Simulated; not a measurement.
# Co: a changed input and its effect

System: Co (P6₃/mmc, 4 atoms in the cell).
Method of the first run: Kohn-Sham DFT of a periodic cell, BLYP with D4, built-in PAW, spin-polarised.

The structure derives from a Materials Project entry. Text and figures count atoms from 1; the logs count them from 0 in places.

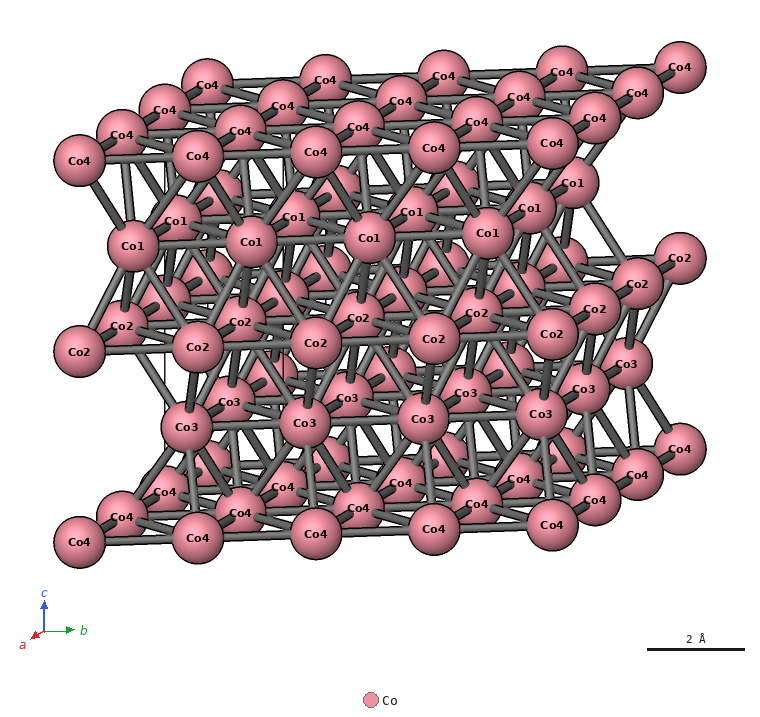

**Figure 1.** The input geometry (ball-and-stick view of the cell of the calculation, repeated 3 × 4 × 1, seen slightly off an axis; atoms are numbered from 1 in the order of the input). An atom can appear more than once, as a periodic image.

**The input, the first run**
```yaml
crystal:
  lattice:
    - [2.4705617809, 0.0, 0.0]
    - [-1.2352808905, 2.1395692639, 0.0]
    - [0.0, 0.0, 8.0882338]
  atoms:
    - { symbol: Co, position: [0.6666666667, 0.3333333333, 0.75], spin: 2.0 }
    - { symbol: Co, position: [0.0, 0.0, 0.5], spin: 2.0 }
    - { symbol: Co, position: [0.3333333333, 0.6666666667, 0.25], spin: 2.0 }
    - { symbol: Co, position: [0.0, 0.0, 0.0], spin: 2.0 }
hamiltonian:
  xc: blyp
  pseudopotentials: { kind: paw }
  dispersion: d4
magnetization:
  spin_polarized: true
kpoints:
  mp_grid: { grid: [12, 12, 4] }
scf:
  occupations: { method: fermi_dirac, width: 0.05 }
output:
  forces: true
  stress: true
relax:
  f_tol: 0.01
  max_steps: 40
  cell: { stress_tol: 0.05 }
```

Command:
```bash
dft run input.yaml --threads 2 --pin off --max-ram 5632MiB --backend cpu --events-out ev --progress --plain --runs-dir out
```

Hardware: 2 threads of AMD EPYC (Zen 4), 16 GiB of memory available, shared host.

**Output, shortened to warnings, some set-up lines, iterations and results (the first run)**
```
Basis set: ecut = 420 eV, 813 PW (Γ), exchange–correlation on 36×36×120 points (8 copies of the dense FFT grid, shifted against one another)
Symmetry: 24 space group operations
k-points: 57 of 576
Initial density: superposition of atomic densities (chi_scale 0.1, normalization cell)
[...]
SCF iter   1: F=—  HF=-20537.643180 eV  |F-HF|=—  |Δ(HF+E_count)|=         —  Δρ=7.89e-2 (↑3.58e-2 ↓7.89e-2)  dr2=3.07e0  dr2_m=2.37e-1  M=7.152 μB ∫|m|=7.474 μB  β_m=0.30  …
SCF iter   2: F=—  HF=-20537.052452 eV  |F-HF|=—  |Δ(HF+E_count)|=   5.91e-1  Δρ=2.76e-2 (↑1.32e-2 ↓2.76e-2)  dr2=1.38e-1  dr2_m=1.41e-1  M=7.069 μB ∫|m|=7.461 μB  β_m=0.35  …
SCF iter   3: F=—  HF=-20538.501694 eV  |F-HF|=—  |Δ(HF+E_count)|=         —  Δρ=1.22e-2 (↑1.22e-2 ↓1.09e-2)  dr2=4.60e-2  dr2_m=2.57e-2  M=6.820 μB ∫|m|=7.241 μB  β_m=0.35  …
SCF iter   4: F=—  HF=-20539.314819 eV  |F-HF|=—  |Δ(HF+E_count)|=   8.13e-1  Δρ=1.17e-2 (↑9.12e-3 ↓1.17e-2)  dr2=6.43e-2  dr2_m=1.57e-2  M=6.734 μB ∫|m|=7.184 μB  β_m=0.67  …
SCF iter   5: F=—  HF=-20540.075935 eV  |F-HF|=—  |Δ(HF+E_count)|=   7.61e-1  Δρ=1.23e-2 (↑5.17e-3 ↓1.23e-2)  dr2=7.20e-2  dr2_m=1.29e-2  M=6.599 μB ∫|m|=7.091 μB  β_m=0.55  …
[... 48 lines ...]
SCF iter   8: F=—  HF=-20540.285934 eV  |F-HF|=—  |Δ(HF+E_count)|=   6.42e-6  Δρ=3.97e-7 (↑3.97e-7 ↓1.88e-7)  dr2=7.07e-11  dr2_m=1.61e-11  M=6.489 μB ∫|m|=7.017 μB  β_m=0.83 …
SCF iter   9: F=—  HF=-20540.285934 eV  |F-HF|=—  |Δ(HF+E_count)|=  7.28e-12  Δρ=9.82e-8 (↑9.59e-8 ↓9.82e-8)  dr2=8.39e-12  dr2_m=4.87e-13  M=6.489 μB ∫|m|=7.017 μB  β_m=0.80 …
SCF iter  10: F=-20540.285934 eV  HF=-20540.285934 eV  |F-HF|=2.91e-11  |Δ(HF+E_count)|=  1.46e-11  Δρ=2.65e-7 (↑5.27e-8 ↓2.65e-7)  dr2=3.75e-11  dr2_m=4.72e-12  M=6.489 μB …
SCF 5 converged in 10 iterations: F = -20540.285934 eV  dr2 = 3.75e-11
relax step   5: F+E_penalty+E_count = -20540.28593404 eV  Δ(F+E_penalty+E_count) = -4.751e-4 eV  max|allowed force component| = 1.937e-17 eV/Å  Δτ_max = 0.0000 Å  P = +0.019 …
basis re-selected at this cell: Δ(F+E_penalty+E_count) = -4.751e-4 eV, ΔP = +0.028 GPa vs the last step (what re-selecting the basis moved, of the pressure what is left beyond the Pulay correction that the steps carried, after the strain that the cell walked since its last selection, with what the …
SCF converged after 10 iterations
Magnetization: 6.4893 μB (37.2446 up, 30.7554 down)
Absolute magnetization: 7.0186 μB (∫|ρ↑−ρ↓|, with the PAW one-centre terms)
Spin contamination: 0.0944 ħ² per cell (⟨S²⟩ above its minimum at these occupations)
Per-site moments (μB) at R_I (Å): [(1.6939061949979946, 1.0185447062365214), (1.6728487123510845, 1.0185447062365216), (1.6939061949979943, 1.0185447062365216), (1.6728487123510838, 1.0185447062365214)]
Free energy (F): -20540.285934 eV
Harris-Foulkes:  -20540.285934 eV  (|F-HF|=2.91e-11)
Internal energy: -20540.252018 eV  (E = F + TS)
E sigma→0 (E₀):  -20540.268976 eV
Entropy (-TS):   -0.033916 eV (-8.479 meV/atom)
Fermi energy:    19.374247 eV
--- Per-component energies (eV) ---
  E_band       = -927.746926
  E_kinetic    = 1818.869768
  E_local      = -11299.994249  (includes V_loc(G=0)·N_el)
  E_nonlocal   = 1816.403997
  E_hartree    = 4753.985503
  E_xc         = -630.310692
  E_vxc        = -810.760870  (∫ρ·V_xc dr)
  E_paw        = -6106.941037  (= ΣΔE_a)
  E_vpaw       = -1960.237081  (= ΣTr[D̂ρ^β])
  E_aug_tail   = 0.000248  (compensation charges beyond the density's cutoff)
  E_ewald      = -10888.951714
  E_disp       = -3.342203  (pairwise vdW)
  E_core_change = 0.028361  (= ΣΔE_core)
  E_smearing   = -0.033916  (= −TS)
  E_closure    = 0.000000  (closes the sum)
  Σ components = -20540.285934   (vs F -20540.285934, Δ=0.00e0)
--- Forces (eV/Å), atoms counted from 1 ---
  atom   1  Co     0.00000000    -0.00000000     0.00000000
  atom   2  Co     0.00000000     0.00000000     0.00000000
  atom   3  Co    -0.00000000     0.00000000     0.00000000
  atom   4  Co     0.00000000    -0.00000000     0.00000000
  max |Σ_I F_I| component: 1.16e-18 eV/Å
--- Stress (GPa, compression-positive) ---
        0.040418       0.000000       0.000000
[...]
```

The input of the second run differs as follows (lines with − go, lines with + come):
```diff
-  dispersion: d4
+  dispersion: d3bj
+  write_density: true
+  write_potential: true
+  elf: true
+  volumetric_format: npy
```

What does this change do to the results?

The total energies belong to different models, so their difference says nothing on which is more stable or more accurate. The net moment of the cell goes from 6.49 to 6.43 μB. The volume per atom goes from 10.76 to 10.63 Å³. The SCF takes 45 iterations over all geometry steps against 48.

**Output, shortened to warnings, some set-up lines, iterations and results (the second run)**
```
Basis set: ecut = 420 eV, 813 PW (Γ), exchange–correlation on 36×36×120 points (8 copies of the dense FFT grid, shifted against one another)
Symmetry: 24 space group operations
k-points: 57 of 576
Initial density: superposition of atomic densities (chi_scale 0.1, normalization cell)
[...]
SCF iter   1: F=—  HF=-20538.152509 eV  |F-HF|=—  |Δ(HF+E_count)|=         —  Δρ=7.89e-2 (↑3.58e-2 ↓7.89e-2)  dr2=3.07e0  dr2_m=2.37e-1  M=7.152 μB ∫|m|=7.474 μB  β_m=0.30  …
SCF iter   2: F=—  HF=-20537.561781 eV  |F-HF|=—  |Δ(HF+E_count)|=   5.91e-1  Δρ=2.76e-2 (↑1.32e-2 ↓2.76e-2)  dr2=1.38e-1  dr2_m=1.41e-1  M=7.069 μB ∫|m|=7.461 μB  β_m=0.35  …
SCF iter   3: F=—  HF=-20539.011023 eV  |F-HF|=—  |Δ(HF+E_count)|=         —  Δρ=1.22e-2 (↑1.22e-2 ↓1.09e-2)  dr2=4.60e-2  dr2_m=2.57e-2  M=6.820 μB ∫|m|=7.241 μB  β_m=0.35  …
SCF iter   4: F=—  HF=-20539.824148 eV  |F-HF|=—  |Δ(HF+E_count)|=   8.13e-1  Δρ=1.17e-2 (↑9.12e-3 ↓1.17e-2)  dr2=6.43e-2  dr2_m=1.57e-2  M=6.734 μB ∫|m|=7.184 μB  β_m=0.67  …
SCF iter   5: F=—  HF=-20540.585264 eV  |F-HF|=—  |Δ(HF+E_count)|=   7.61e-1  Δρ=1.23e-2 (↑5.17e-3 ↓1.23e-2)  dr2=7.20e-2  dr2_m=1.29e-2  M=6.599 μB ∫|m|=7.091 μB  β_m=0.55  …
[... 43 lines ...]
SCF iter  10: F=—  HF=-20540.794986 eV  |F-HF|=—  |Δ(HF+E_count)|=  1.09e-11  Δρ=1.42e-8 (↑8.11e-9 ↓1.42e-8)  dr2=9.88e-14  dr2_m=1.04e-14  M=6.433 μB ∫|m|=6.952 μB  β_m=0.92 …
SCF iter  11: F=—  HF=-20540.794986 eV  |F-HF|=—  |Δ(HF+E_count)|=         —  Δρ=2.82e-9 (↑1.24e-9 ↓2.82e-9)  dr2=2.05e-15  dr2_m=7.77e-16  M=6.433 μB ∫|m|=6.952 μB  β_m=0.92 …
SCF iter  12: F=-20540.794986 eV  HF=-20540.794986 eV  |F-HF|=3.64e-12  |Δ(HF+E_count)|=    0.00e0  Δρ=5.77e-9 (↑2.06e-9 ↓5.77e-9)  dr2=1.04e-14  dr2_m=5.67e-15  M=6.433 μB …
SCF 4 converged in 12 iterations: F = -20540.794986 eV  dr2 = 1.04e-14
relax step   4: F+E_penalty+E_count = -20540.79498620 eV  Δ(F+E_penalty+E_count) = +2.925e-4 eV  max|allowed force component| = 2.197e-17 eV/Å  Δτ_max = 0.0000 Å  P = -0.020 …
basis re-selected at this cell: Δ(F+E_penalty+E_count) = +2.925e-4 eV, ΔP = -0.016 GPa vs the last step (what re-selecting the basis moved, of the pressure what is left beyond the Pulay correction that the steps carried, after the strain that the cell walked since its last selection, with what the …
SCF converged after 12 iterations
Magnetization: 6.4333 μB (37.2166 up, 30.7834 down)
Absolute magnetization: 6.9538 μB (∫|ρ↑−ρ↓|, with the PAW one-centre terms)
Spin contamination: 0.0917 ħ² per cell (⟨S²⟩ above its minimum at these occupations)
Per-site moments (μB) at R_I (Å): [(1.679132283868496, 1.0143564146543649), (1.6576391750835013, 1.0143564146543649), (1.6791322838684963, 1.0143564146543649), (1.6576391750835018, 1.0143564146543649)]
Free energy (F): -20540.794986 eV
Harris-Foulkes:  -20540.794986 eV  (|F-HF|=3.64e-12)
Internal energy: -20540.760619 eV  (E = F + TS)
E sigma→0 (E₀):  -20540.777803 eV
Entropy (-TS):   -0.034367 eV (-8.592 meV/atom)
Fermi energy:    19.656885 eV
--- Per-component energies (eV) ---
  E_band       = -909.609153
  E_kinetic    = 1820.417773
  E_local      = -11229.338616  (includes V_loc(G=0)·N_el)
  E_nonlocal   = 1816.531621
  E_hartree    = 4727.543076
  E_xc         = -630.813413
  E_vxc        = -811.451482  (∫ρ·V_xc dr)
  E_paw        = -6107.243721  (= ΣΔE_a)
  E_vpaw       = -1960.854865  (= ΣTr[D̂ρ^β])
  E_aug_tail   = 0.000264  (compensation charges beyond the density's cutoff)
  E_ewald      = -10933.989003
  E_disp       = -3.896960  (pairwise vdW)
  E_core_change = 0.028361  (= ΣΔE_core)
  E_smearing   = -0.034367  (= −TS)
  E_closure    = 0.000000  (closes the sum)
  Σ components = -20540.794986   (vs F -20540.794986, Δ=0.00e0)
--- Forces (eV/Å), atoms counted from 1 ---
  atom   1  Co     0.00000000     0.00000000    -0.00000000
  atom   2  Co     0.00000000    -0.00000000    -0.00000000
  atom   3  Co    -0.00000000    -0.00000000     0.00000000
  atom   4  Co     0.00000000     0.00000000     0.00000000
  max |Σ_I F_I| component: 2.31e-18 eV/Å
--- Stress (GPa, compression-positive) ---
       -0.028478      -0.000000       0.000000
[...]
```

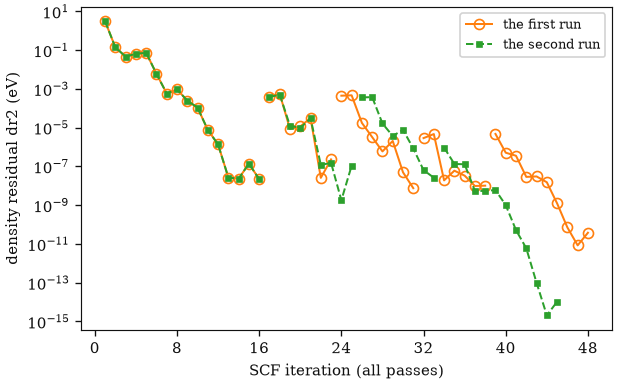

**Figure 2.** Convergence of the two runs: density residual dr2 against the SCF iteration. A break in a curve parts two SCF passes. The first run takes 48 iterations in all, and the second run takes 45.

**The two runs side by side**

| quantity | the first run | the second run |
| --- | --- | --- |
| outcome | converged | converged |
| free energy per atom (eV) | −5135.0715 | −5135.1987 |
| energy per atom, smearing taken to zero (eV) | −5135.0672 | −5135.1945 |
| net moment of the cell (μB) | 6.49 | 6.43 |
| absolute moment of the cell (μB) | 7.02 | 6.95 |
| pressure (GPa) | 0.02 | −0.02 |
| volume per atom (Å³) | 10.76 | 10.63 |
| largest force (eV/Å) | 0.000 | 0.000 |
| SCF iterations | 48 | 45 |
| irreducible k-points | 57 | 57 |
| gap on the mesh (eV) | – | 0.00 |
| wall time (shared host) | 20 s | 19 s |

For both runs: Points of doubt noted for this run: forces on files of another functional.
